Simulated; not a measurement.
ZrBrN. A set of calculations on one system.

Space group R-3m. The cell comes from a database of computed structures, not from a measurement.

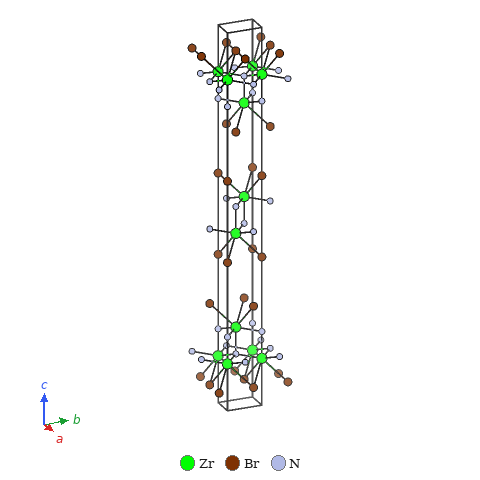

The conventional cell.

Input file:

```
crystal:
  lattice:
    - [-1.8270610019, 3.1645624837, 0.0]
    - [-3.6541220038, 0.0, 0.0]
    - [-1.8270610019, 1.0548541612, 10.1508053798]
  atoms:
    - { symbol: Zr, position: [0.12402943, 0.12402943, 0.62791171] }
    - { symbol: Zr, position: [0.87597057, 0.87597057, 0.37208829] }
    - { symbol: Br, position: [0.39237014, 0.39237014, 0.82288958] }
    - { symbol: Br, position: [0.60762986, 0.60762986, 0.17711042] }
    - { symbol: "N", position: [0.19505355, 0.19505355, 0.41483935] }
    - { symbol: "N", position: [0.80494645, 0.80494645, 0.58516065] }
basis:
  ecutwfc: 500
  fft_grid_basis: typed
kpoints:
  mp_grid: { grid: [9, 9, 8] }
hamiltonian:
  xc: pbe
  pseudopotentials: { kind: paw }
scf:
  occupations: { method: gaussian, width: 0.05 }
output:
  forces: true
  stress: true
  eigenvalues: true
  bader: true
  write_density: true
  volumetric_format: npy
  elf: true
```

Command:

```sh
dft run input.yaml --threads 2 --pin off --max-ram 4096MiB --backend cpu --events-out ev --progress --plain --runs-dir out
```

The picture shows the conventional cell (a = 3.65 Å, b = 3.65 Å, c = 30.45 Å, α = 90.00°, β = 90.00°, γ = 120.00°).

All numbers below come from DFT PBE, scalar-relativistic, plane waves, PAW.

Core electrons are frozen (PAW), so the maps are meaningful between the atoms, not at the nuclei.

Part 1: Bonding charge

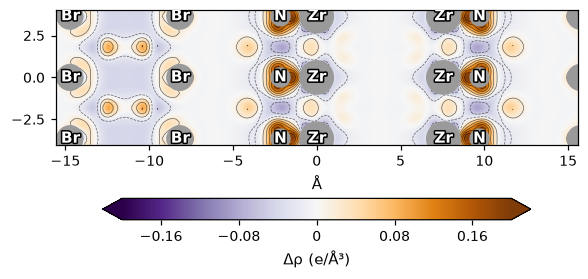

*Bonding charge density, ρ(crystal) − Σ ρ(neutral atoms): a map on the (11̄0) plane of the conventional cell, with grey discs over the atomic cores. Cores are masked to 1.0 Å (Zr), 0.8 Å (Br) and 0.6 Å (N).*

> Where does charge go when the atoms form this crystal?

N–Zr (2.15 Å): Δρ is +0.09 e/Å³ at the midpoint (close to a masked core, so read it with care). Br–Zr (2.89 Å): Δρ is +0.03 e/Å³ at the midpoint (this contact isn't in the plane drawn). Zr–Zr (3.35 Å): Δρ is about zero at the midpoint (this contact isn't in the plane drawn). Over the whole cell, outside the masked cores, the largest gain lies at the edge of the masked core of N, and the largest loss lies at the edge of the masked core of Zr. In all about 0.27 e an atom is rearranged against the free atoms. Bader charges: Zr +2.24, Br −0.62 and N −1.62 e.

Part 2: Change of volume

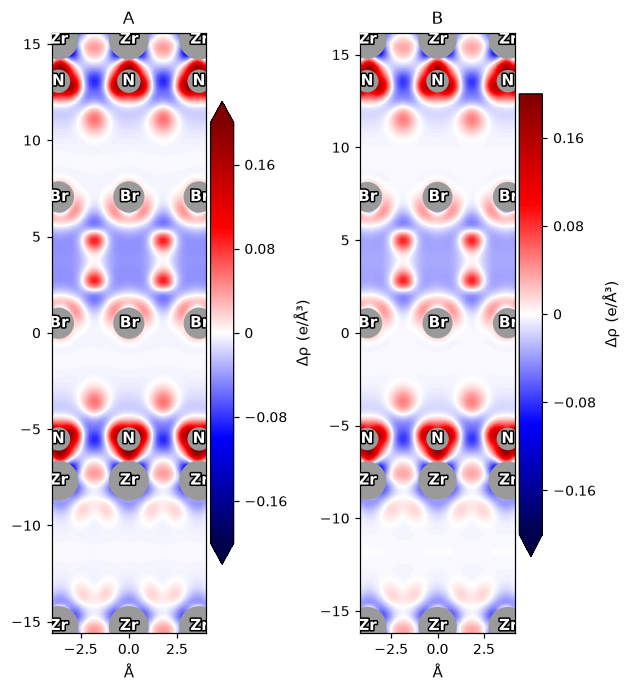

ZrBrN: deformation density on the (100) plane of the conventional cell at two volumes, with the same fractional coordinates and one colour scale. Grey discs cover the cores.

> How do the two volumes compare, and how does the bonding charge respond?

B is the larger cell: B has 112 % of the volume of A.
The pressure is 1.0 GPa in A and −9.6 GPa in B.
Bader charges in A: Zr +2.24, Br −0.62 and N −1.62 e; in B: Zr +2.26, Br −0.63 and N −1.63 e.
The rearranged charge is 0.27 e an atom in A and 0.27 e in B.
The scaled cell isn't relaxed: forces reach 1.0 eV/Å.

Part 3: Moving an atom

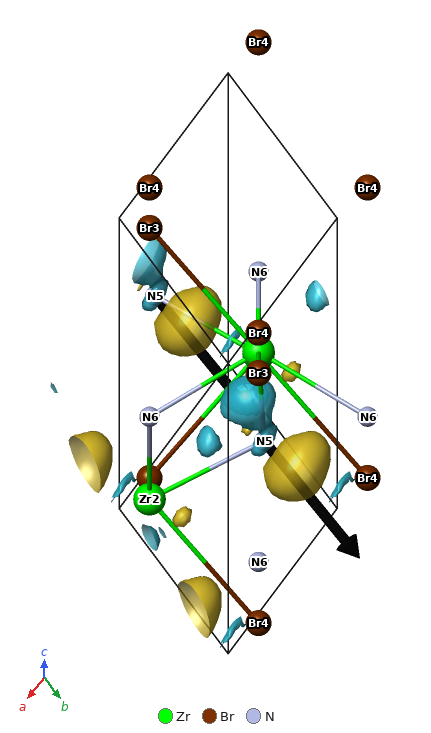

N5 was moved by 0.15 Å roughly along [0 2 −1] in the axes of the cell drawn (arrow, not to scale). Change of the density less the rigid motion of the neutral atom's own density: yellow surfaces at +0.03 and cyan ones at −0.03 e/Å³, in the cell of the calculation (origin moved) seen along [111].

> Describe the electronic response.

About 0.17 e is rearranged in the cell. Outside the cores the largest gain, 0.1 e/Å³, lies 0.7 Å from a nitrogen nucleus and 1.3 Å from a zirconium one, and the largest loss, 0.06 e/Å³, lies 1.0 Å from a nitrogen nucleus and 1.3 Å from a zirconium one.

> How much does the computed force on the atom change?

The force on it changes by 2.31 eV/Å along the move, against it: a stiffness of about 15 eV/Å² for this sublattice shift.

Part 4: Putting it together

Charge passes from Zr (Pauling electronegativity 1.33, the largest loss an atom) to N (3.04, the largest gain), the direction that the scale predicts; the Bader charges fall short of whole formal charges, as they usually do. The two pressures give a mean stiffness −ΔP/Δln V of about 94 GPa over this range, with the atoms held at their fractional positions.

Timing: 3 timed runs behind this (inputs of 6 atoms) took 88 s to 2.8 min of wall time each, on 2 threads of Arm Neoverse N1. The hosts were shared, and the program was a development build.
